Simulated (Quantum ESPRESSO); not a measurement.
## Run report: TiO₂, single-point calculation (part 1 of 3)

System: TiO₂ (Pnma, 12 atoms in the cell).
Method: Kohn-Sham DFT of a periodic cell, PBE, SSSP 1.3 efficiency PBE, no spin polarisation (Quantum ESPRESSO 7.5).

The structure derives from an entry of the Crystallography Open Database. The volume is scaled by 0.96.

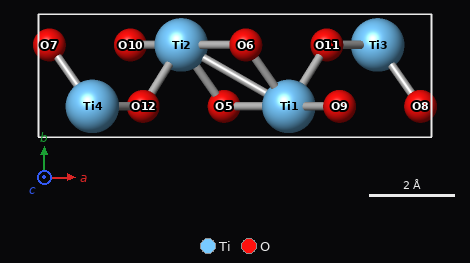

*The input geometry (ball-and-stick view of the cell of the calculation, along the c axis; atoms are numbered from 1 in the order of the input). An atom can appear more than once, as a periodic image.*

Near neighbours in the periodic cell (some may lie outside the picture): Ti has 6 O at 1.88 to 2.02 Å and 4 Ti at 2.92 to 3.01 Å; O has 3 Ti at 1.88 to 2.02 Å.

Input
```
&CONTROL
  calculation = 'scf'
  prefix = 'pwscf'
  outdir = './tmp'
  pseudo_dir = './pseudo'
  tstress = .true.
  disk_io = 'nowf'
/
&SYSTEM
  ibrav = 0
  nat = 12
  ntyp = 2
  ecutwfc = 55
  ecutrho = 440
  nbnd = 62
  occupations = 'smearing'
  smearing = 'fd'
  degauss = 0.00367493
/
&ELECTRONS
  conv_thr = 2.4d-09
  electron_maxstep = 120
  mixing_beta = 0.5
/
ATOMIC_SPECIES
Ti    47.8670 ti_pbe_v1.4.uspp.F.UPF
O     15.9990 O.pbe-n-kjpaw_psl.0.1.UPF
CELL_PARAMETERS angstrom
   9.3311600044    0.0000000000    0.0000000000
   0.0000000000    2.9185153688    0.0000000000
   0.0000000000    0.0000000000    4.8359459323
ATOMIC_POSITIONS crystal
Ti     0.6369000000    0.2500000000    0.5646300000
Ti     0.3631000000    0.7500000000    0.4353700000
Ti     0.8631000000    0.7500000000    0.0646300000
Ti     0.1369000000    0.2500000000    0.9353700000
O      0.4724000000    0.2500000000    0.2916000000
O      0.5276000000    0.7500000000    0.7084000000
O      0.0276000000    0.7500000000    0.7916000000
O      0.9724000000    0.2500000000    0.2084000000
O      0.7663000000    0.2500000000    0.8635000000
O      0.2337000000    0.7500000000    0.1365000000
O      0.7337000000    0.7500000000    0.3635000000
O      0.2663000000    0.2500000000    0.6365000000
K_POINTS automatic
3 9 6 0 0 0
```

Run as:
```bash
OMP_NUM_THREADS=1 mpirun -n 2 pw.x -nk 2 -in pw.in > pw.out
```

The program's output
```
This program is part of the open-source Quantum ESPRESSO suite
     for quantum simulation of materials; please cite
         "P. Giannozzi et al., J. Phys.:Condens. Matter 21 395502 (2009);
         "P. Giannozzi et al., J. Phys.:Condens. Matter 29 465901 (2017);
         "P. Giannozzi et al., J. Chem. Phys. 152 154105 (2020);
          URL
     in publications or presentations arising from this work. More details at

     file O.pbe-n-kjpaw_psl.0.1.UPF: wavefunction(s)  2P renormalized
     Message from routine setup:
     using ibrav=0 with symmetry is DISCOURAGED, use correct ibrav instead

     K-points division:     npool     =       2
     Subspace diagonalization in iterative solution of the eigenvalue problem:
     a serial algorithm will be used

     G-vector sticks info
     --------------------
     sticks:   dense  smooth     PW     G-vecs:    dense   smooth      PW
     Sum        3417    1701    495               138609    48943    7769

     Using Slab Decomposition

     bravais-lattice index     =            0
     lattice parameter (alat)  =      17.6333  a.u.
     unit-cell volume          =     888.7419 (a.u.)^3
     number of atoms/cell      =           12
     number of atomic types    =            2
     number of electrons       =        96.00
     number of Kohn-Sham states=           62
     kinetic-energy cutoff     =      55.0000  Ry
     charge density cutoff     =     440.0000  Ry
     scf convergence threshold =      2.4E-09
     mixing beta               =       0.5000
     number of iterations used =            8  plain     mixing
     Exchange-correlation= SLA  PW   PBX  PBC
                           (   1   4   3   4   0   0   0)

     celldm(1)=  17.633337  celldm(2)=   0.000000  celldm(3)=   0.000000
     celldm(4)=   0.000000  celldm(5)=   0.000000  celldm(6)=   0.000000

     crystal axes: (cart. coord. in units of alat)
               a(1) = (   1.000000   0.000000   0.000000 )
               a(2) = (   0.000000   0.312771   0.000000 )
               a(3) = (   0.000000   0.000000   0.518258 )

     reciprocal axes: (cart. coord. in units 2 pi/alat)
               b(1) = (  1.000000  0.000000  0.000000 )
               b(2) = (  0.000000  3.197228  0.000000 )
               b(3) = (  0.000000  0.000000  1.929542 )

     PseudoPot. # 1 for Ti read from file:
     ti_pbe_v1.4.uspp.F.UPF
     Pseudo is Ultrasoft + core correction, Zval = 12.0
     Generated by new atomic code, or converted to UPF format
     Using radial grid of  851 points,  6 beta functions with:
                l(1) =   0
                l(2) =   0
                l(3) =   1
                l(4) =   1
                l(5) =   2
                l(6) =   2
     Q(r) pseudized with  6 coefficients,  rinner =    1.000   1.000   1.000
                                                       1.000   1.000

     PseudoPot. # 2 for O  read from file:
     O.pbe-n-kjpaw_psl.0.1.UPF
     Pseudo is Projector augmented-wave + core cor, Zval =  6.0
     Generated using "atomic" code by A. Dal Corso  v.5.0.99 svn rev. 10869
     Shape of augmentation charge: BESSEL
     Using radial grid of 1095 points,  4 beta functions with:
                l(1) =   0
                l(2) =   0
                l(3) =   1
                l(4) =   1
     Q(r) pseudized with 0 coefficients

     atomic species   valence    mass     pseudopotential
     Ti               12.00    47.86700     Ti( 1.00)
     O                 6.00    15.99900     O ( 1.00)

      8 Sym. Ops., with inversion, found ( 6 have fractional translation)

   Cartesian axes

     site n.     atom                  positions (alat units)
         1        Ti     tau(   1) = (   0.6369000   0.0781927   0.2926239  )
         2        Ti     tau(   2) = (   0.3631000   0.2345782   0.2256339  )
         3        Ti     tau(   3) = (   0.8631000   0.2345782   0.0334950  )
         4        Ti     tau(   4) = (   0.1369000   0.0781927   0.4847627  )
         5        O      tau(   5) = (   0.4724000   0.0781927   0.1511240  )
         6        O      tau(   6) = (   0.5276000   0.2345782   0.3671338  )
         7        O      tau(   7) = (   0.0276000   0.2345782   0.4102528  )
         8        O      tau(   8) = (   0.9724000   0.0781927   0.1080049  )
         9        O      tau(   9) = (   0.7663000   0.0781927   0.4475156  )
        10        O      tau(  10) = (   0.2337000   0.2345782   0.0707422  )
        11        O      tau(  11) = (   0.7337000   0.2345782   0.1883867  )
        12        O      tau(  12) = (   0.2663000   0.0781927   0.3298711  )

     number of k points=    40  Fermi-Dirac smearing, width (Ry)=  0.0037
                       cart. coord. in units 2pi/alat
        k(    1) = (   0.0000000   0.0000000   0.0000000), wk =   0.0123457
        k(    2) = (   0.0000000   0.0000000   0.3215903), wk =   0.0246914
        k(    3) = (   0.0000000   0.0000000   0.6431806), wk =   0.0246914
        k(    4) = (   0.0000000   0.0000000  -0.9647709), wk =   0.0123457
        k(    5) = (   0.0000000   0.3552476   0.0000000), wk =   0.0246914
        k(    6) = (   0.0000000   0.3552476   0.3215903), wk =   0.0493827
        k(    7) = (   0.0000000   0.3552476   0.6431806), wk =   0.0493827
        k(    8) = (   0.0000000   0.3552476  -0.9647709), wk =   0.0246914
        k(    9) = (   0.0000000   0.7104952   0.0000000), wk =   0.0246914
        k(   10) = (   0.0000000   0.7104952   0.3215903), wk =   0.0493827
        k(   11) = (   0.0000000   0.7104952   0.6431806), wk =   0.0493827
        k(   12) = (   0.0000000   0.7104952  -0.9647709), wk =   0.0246914
        k(   13) = (   0.0000000   1.0657428   0.0000000), wk =   0.0246914
        k(   14) = (   0.0000000   1.0657428   0.3215903), wk =   0.0493827
        k(   15) = (   0.0000000   1.0657428   0.6431806), wk =   0.0493827
        k(   16) = (   0.0000000   1.0657428  -0.9647709), wk =   0.0246914
        k(   17) = (   0.0000000   1.4209904   0.0000000), wk =   0.0246914
        k(   18) = (   0.0000000   1.4209904   0.3215903), wk =   0.0493827
        k(   19) = (   0.0000000   1.4209904   0.6431806), wk =   0.0493827
        k(   20) = (   0.0000000   1.4209904  -0.9647709), wk =   0.0246914
        k(   21) = (   0.3333333   0.0000000   0.0000000), wk =   0.0246914
        k(   22) = (   0.3333333   0.0000000   0.3215903), wk =   0.0493827
        k(   23) = (   0.3333333   0.0000000   0.6431806), wk =   0.0493827
        k(   24) = (   0.3333333   0.0000000  -0.9647709), wk =   0.0246914
        k(   25) = (   0.3333333   0.3552476   0.0000000), wk =   0.0493827
        k(   26) = (   0.3333333   0.3552476   0.3215903), wk =   0.0987654
        k(   27) = (   0.3333333   0.3552476   0.6431806), wk =   0.0987654
        k(   28) = (   0.3333333   0.3552476  -0.9647709), wk =   0.0493827
        k(   29) = (   0.3333333   0.7104952   0.0000000), wk =   0.0493827
        k(   30) = (   0.3333333   0.7104952   0.3215903), wk =   0.0987654
        k(   31) = (   0.3333333   0.7104952   0.6431806), wk =   0.0987654
        k(   32) = (   0.3333333   0.7104952  -0.9647709), wk =   0.0493827
        k(   33) = (   0.3333333   1.0657428   0.0000000), wk =   0.0493827
        k(   34) = (   0.3333333   1.0657428   0.3215903), wk =   0.0987654
        k(   35) = (   0.3333333   1.0657428   0.6431806), wk =   0.0987654
        k(   36) = (   0.3333333   1.0657428  -0.9647709), wk =   0.0493827
        k(   37) = (   0.3333333   1.4209904   0.0000000), wk =   0.0493827
        k(   38) = (   0.3333333   1.4209904   0.3215903), wk =   0.0987654
        k(   39) = (   0.3333333   1.4209904   0.6431806), wk =   0.0987654
        k(   40) = (   0.3333333   1.4209904  -0.9647709), wk =   0.0493827

     Dense  grid:   138609 G-vectors     FFT dimensions: ( 120,  40,  64)

     Smooth grid:    48943 G-vectors     FFT dimensions: (  90,  30,  48)

     Check: negative core charge=   -0.000004

     Initial potential from superposition of free atoms

     starting charge      91.9998, renormalised to      96.0000

     negative rho (up, down):  4.829E-03 0.000E+00
     Starting wfcs are   72 randomized atomic wfcs
     Checking if some PAW data can be deallocated...

     Self-consistent Calculation

     iteration #  1     ecut=    55.00 Ry     beta= 0.50
     Davidson diagonalization with overlap
     ethr =  1.00E-02,  avg # of iterations =  2.0

     negative rho (up, down):  7.072E-03 0.000E+00

     total energy              =    -810.76748001 Ry
     estimated scf accuracy    <       2.34496820 Ry

     iteration #  2     ecut=    55.00 Ry     beta= 0.50
     Davidson diagonalization with overlap
     ethr =  2.44E-03,  avg # of iterations =  4.7

     negative rho (up, down):  4.415E-03 0.000E+00

     total energy              =    -810.34212217 Ry
     estimated scf accuracy    <       8.17631571 Ry

     iteration #  3     ecut=    55.00 Ry     beta= 0.50
     Davidson diagonalization with overlap
     ethr =  2.44E-03,  avg # of iterations =  3.8

     negative rho (up, down):  4.560E-03 0.000E+00

     total energy              =    -811.80070110 Ry
     estimated scf accuracy    <       0.19283745 Ry

     iteration #  4     ecut=    55.00 Ry     beta= 0.50
     Davidson diagonalization with overlap
     ethr =  2.01E-04,  avg # of iterations =  2.4

     negative rho (up, down):  4.639E-03 0.000E+00

     total energy              =    -811.80231086 Ry
     estimated scf accuracy    <       0.05621659 Ry

     iteration #  5     ecut=    55.00 Ry     beta= 0.50
     Davidson diagonalization with overlap
     ethr =  5.86E-05,  avg # of iterations =  3.4

     negative rho (up, down):  4.609E-03 0.000E+00

     total energy              =    -811.81435029 Ry
     estimated scf accuracy    <       0.00204576 Ry

     iteration #  6     ecut=    55.00 Ry     beta= 0.50
     Davidson diagonalization with overlap
     ethr =  2.13E-06,  avg # of iterations =  5.5

     negative rho (up, down):  4.588E-03 0.000E+00

     total energy              =    -811.81477212 Ry
     estimated scf accuracy    <       0.00079399 Ry

     iteration #  7     ecut=    55.00 Ry     beta= 0.50
     Davidson diagonalization with overlap
     ethr =  8.27E-07,  avg # of iterations =  2.6

     negative rho (up, down):  4.595E-03 0.000E+00

     total energy              =    -811.81490484 Ry
     estimated scf accuracy    <       0.00001472 Ry

     iteration #  8     ecut=    55.00 Ry     beta= 0.50
     Davidson diagonalization with overlap
     ethr =  1.53E-08,  avg # of iterations =  4.5

     negative rho (up, down):  4.600E-03 0.000E+00

     total energy              =    -811.81491498 Ry
     estimated scf accuracy    <       0.00000203 Ry

     iteration #  9     ecut=    55.00 Ry     beta= 0.50
     Davidson diagonalization with overlap
     ethr =  2.11E-09,  avg # of iterations =  2.0

     negative rho (up, down):  4.602E-03 0.000E+00

     total energy              =    -811.81491522 Ry
     estimated scf accuracy    <       0.00000019 Ry

     iteration # 10     ecut=    55.00 Ry     beta= 0.50
     Davidson diagonalization with overlap
     ethr =  2.00E-10,  avg # of iterations =  3.9

     negative rho (up, down):  4.603E-03 0.000E+00

     total energy              =    -811.81491528 Ry
     estimated scf accuracy    <       0.00000005 Ry

     iteration # 11     ecut=    55.00 Ry     beta= 0.50
     Davidson diagonalization with overlap
     ethr =  5.63E-11,  avg # of iterations =  2.0

     negative rho (up, down):  4.603E-03 0.000E+00

     total energy              =    -811.81491529 Ry
     estimated scf accuracy    <          3.0E-09 Ry

     iteration # 12     ecut=    55.00 Ry     beta= 0.50
     Davidson diagonalization with overlap
     ethr =  3.15E-12,  avg # of iterations =  4.1

     negative rho (up, down):  4.603E-03 0.000E+00

     End of self-consistent calculation

          k = 0.0000 0.0000 0.0000 (  6161 PWs)   bands (ev):

   -48.5320 -48.5213 -48.4976 -48.4868 -25.0295 -24.9537 -24.8696 -24.8071
   -24.7784 -24.7200 -24.6960 -24.6552 -24.6406 -24.6201 -24.5896 -24.5689
   -10.0659  -9.3399  -9.3232  -9.0115  -8.5287  -8.3762  -8.2138  -8.1434
     2.6403   3.1404   3.1411   3.4444   3.9706   4.0408   4.1767   4.1940
     4.2754   4.4811   4.6106   4.9556   5.2675   6.0160   6.1402   6.1690
     6.3195   6.6162   6.8042   7.0430   7.3030   7.5593   7.6373   7.8327
    10.4685  10.6611  10.6777  10.9386  11.0104  11.0276  11.3402  11.3704
    11.5606  11.6299  12.4746  12.5839  13.2215  13.8706

          k = 0.0000 0.0000 0.3216 (  6135 PWs)   bands (ev):

   -48.5313 -48.5220 -48.4969 -48.4876 -25.0270 -24.9655 -24.8556 -24.8055
   -24.7819 -24.7351 -24.6846 -24.6554 -24.6392 -24.6215 -24.5882 -24.5703
   -10.0105  -9.3944  -9.2960  -8.9996  -8.5193  -8.4159  -8.1982  -8.1816
     2.6721   3.1166   3.3084   3.3749   3.7750   4.1197   4.1863   4.2629
     4.4371   4.4918   4.5936   5.0137   5.2917   6.0378   6.1801   6.2118
     6.2980   6.6087   6.8225   6.8515   7.2664   7.3971   7.5208   7.6695
    10.4866  10.7050  10.7137  10.9020  10.9525  11.1710  11.2923  11.3846
    11.5555  11.7189  12.3832  12.5389  13.3380  13.9587

          k = 0.0000 0.0000 0.6432 (  6134 PWs)   bands (ev):

   -48.5293 -48.5239 -48.4949 -48.4895 -25.0193 -24.9870 -24.8283 -24.7999
   -24.7910 -24.7602 -24.6706 -24.6568 -24.6354 -24.6252 -24.5844 -24.5741
    -9.8639  -9.5160  -9.2233  -9.0331  -8.4852  -8.4676  -8.2488  -8.2029
     2.7762   3.0360   3.3166   3.4492   3.8508   4.1724   4.2069   4.2415
     4.5099   4.5574   4.6403   5.3370   5.3980   5.9483   6.1872   6.2059
     6.2619   6.5222   6.7318   6.8625   6.9533   7.1754   7.2674   7.3962
    10.5598  10.7736  10.7741  10.8258  10.8897  11.1644  11.4261  11.4977
    11.5315  11.9288  12.1519  12.4180  13.5968  14.2196

          k = 0.0000 0.0000-0.9648 (  6142 PWs)   bands (ev):

   -48.5266 -48.5266 -48.4922 -48.4922 -25.0059 -25.0059 -24.8045 -24.8045
   -24.7854 -24.7854 -24.6613 -24.6613 -24.6303 -24.6303 -24.5792 -24.5792
    -9.6797  -9.6797  -9.1256  -9.1256  -8.4767  -8.4767  -8.2446  -8.2446
     2.9107   2.9107   3.3634   3.3634   4.0859   4.0859   4.2251   4.2251
     4.5282   4.5282   5.1022   5.1022   5.6669   5.6669   6.2332   6.2332
     6.3213   6.3213   6.7338   6.7338   7.0651   7.0651   7.1479   7.1479
    10.6560  10.6560  10.8344  10.8344  10.9933  10.9933  11.4830  11.4830
    11.8442  11.8442  12.1927  12.1927  13.9788  13.9788

          k = 0.0000 0.3552 0.0000 (  6133 PWs)   bands (ev):

   -48.5251 -48.5150 -48.4927 -48.4826 -25.0117 -24.9502 -24.8548 -24.7950
   -24.7682 -24.7445 -24.7035 -24.6916 -24.6557 -24.6543 -24.6413 -24.6318
    -9.9323  -9.2397  -9.2253  -8.9315  -8.5697  -8.4233  -8.2737  -8.2066
     2.8200   3.2619   3.2699   3.5858   3.8348   3.8684   4.0631   4.0991
     4.4202   4.6224   4.6534   5.1360   5.2849   5.8408   5.9457   6.0705
     6.2674   6.4640   6.7454   6.8740   7.2435   7.2858   7.5953   7.8233
    10.5137  10.5542  10.7526  11.0433  11.1410  11.1851  11.2074  11.3819
    11.7566  11.8358  12.3784  12.5489  13.3419  13.8655

          k = 0.0000 0.3552 0.3216 (  6122 PWs)   bands (ev):

   -48.5244 -48.5156 -48.4921 -48.4833 -25.0096 -24.9588 -24.8442 -24.7944
   -24.7717 -24.7519 -24.7016 -24.6892 -24.6569 -24.6546 -24.6397 -24.6313
    -9.8792  -9.2919  -9.1980  -8.9135  -8.5659  -8.4615  -8.2596  -8.2429
     2.8489   3.2364   3.4032   3.5179   3.7372   3.8904   4.1111   4.1118
     4.3499   4.7007   4.7698   5.2374   5.3710   5.7629   5.8940   6.1359
     6.3515   6.4583   6.7274   6.7536   7.1258   7.2829   7.4032   7.6765
    10.5358  10.6207  10.7798  11.0542  11.0771  11.1725  11.3384  11.4067
    11.6530  11.9111  12.2921  12.5023  13.4397  13.9463

          k = 0.0000 0.3552 0.6432 (  6120 PWs)   bands (ev):

   -48.5225 -48.5175 -48.4902 -48.4851 -25.0029 -24.9758 -24.8210 -24.7919
   -24.7799 -24.7698 -24.6965 -24.6873 -24.6580 -24.6554 -24.6362 -24.6312
    -9.7387  -9.4070  -9.1254  -8.9400  -8.5374  -8.5133  -8.3068  -8.2648
     2.9413   3.1542   3.4565   3.5516   3.7444   3.8965   4.0262   4.0936
     4.5446   4.7568   4.8852   5.5010   5.5826   5.7315   5.8537   6.1860
     6.2674   6.4850   6.5618   6.7076   6.9244   6.9778   7.2598   7.3546
    10.5950  10.7583  10.8000  10.9244  11.1618  11.1832  11.4511  11.5272
    11.6153  11.9777  12.0827  12.3607  13.6809  14.1415

          k = 0.0000 0.3552-0.9648 (  6124 PWs)   bands (ev):

   -48.5200 -48.5200 -48.4877 -48.4877 -24.9916 -24.9916 -24.7956 -24.7956
   -24.7860 -24.7860 -24.6906 -24.6906 -24.6569 -24.6569 -24.6329 -24.6329
    -9.5625  -9.5625  -9.0291  -9.0291  -8.5265  -8.5265  -8.3037  -8.3037
     3.0524   3.0524   3.4837   3.4837   3.8981   3.8981   3.9935   3.9935
     4.7267   4.7267   5.2429   5.2429   5.7596   5.7596   5.9742   5.9742
     6.4147   6.4147   6.5697   6.5697   6.8059   6.8059   7.2026   7.2026
    10.6927  10.6927  10.8669  10.8669  11.2176  11.2176  11.4727  11.4727
    11.8582  11.8582  12.1329  12.1329  14.0101  14.0101

          k = 0.0000 0.7105 0.0000 (  6127 PWs)   bands (ev):

   -48.5070 -48.4987 -48.4806 -48.4723 -24.9714 -24.9698 -24.8769 -24.8553
   -24.8136 -24.7804 -24.7627 -24.7399 -24.7339 -24.6836 -24.6814 -24.6619
    -9.5786  -9.0278  -9.0202  -8.7437  -8.6274  -8.4994  -8.4248  -8.3650
     3.2836   3.5226   3.5675   3.6706   3.6712   3.8178   4.0523   4.2224
     4.3528   4.4713   5.0048   5.0345   5.1451   5.2453   5.9249   6.0171
     6.1411   6.1501   6.5681   6.6152   6.9942   7.2247   7.3025   7.6401
    10.4182  10.7539  10.9665  11.0051  11.1511  11.3124  11.3657  11.5076
    12.0408  12.1396  12.1684  12.4390  13.6117  13.7180

          k = 0.0000 0.7105 0.3216 (  6135 PWs)   bands (ev):

   -48.5064 -48.4993 -48.4800 -48.4728 -24.9713 -24.9699 -24.8762 -24.8576
   -24.8141 -24.7850 -24.7594 -24.7362 -24.7334 -24.6952 -24.6718 -24.6614
    -9.5335  -9.0605  -8.9936  -8.7092  -8.6517  -8.5330  -8.4140  -8.3961
     3.2920   3.5030   3.5393   3.6237   3.6875   3.8535   4.0096   4.0914
     4.4843   4.5216   5.0777   5.1107   5.1296   5.4534   5.8621   5.9934
     6.0580   6.1553   6.6003   6.6784   6.9899   7.0072   7.2841   7.5723
    10.4631  10.7744  10.9745  11.0222  11.2063  11.2931  11.4171  11.4931
    11.9278  12.0997  12.1816  12.3775  13.6878  13.7868

          k = 0.0000 0.7105 0.6432 (  6132 PWs)   bands (ev):
```

The PBE single point behind this (12 atoms in its input) took 2 min of wall time on 2 MPI ranks of Intel Xeon 6975P-C (Granite Rapids). The host was shared with other jobs.
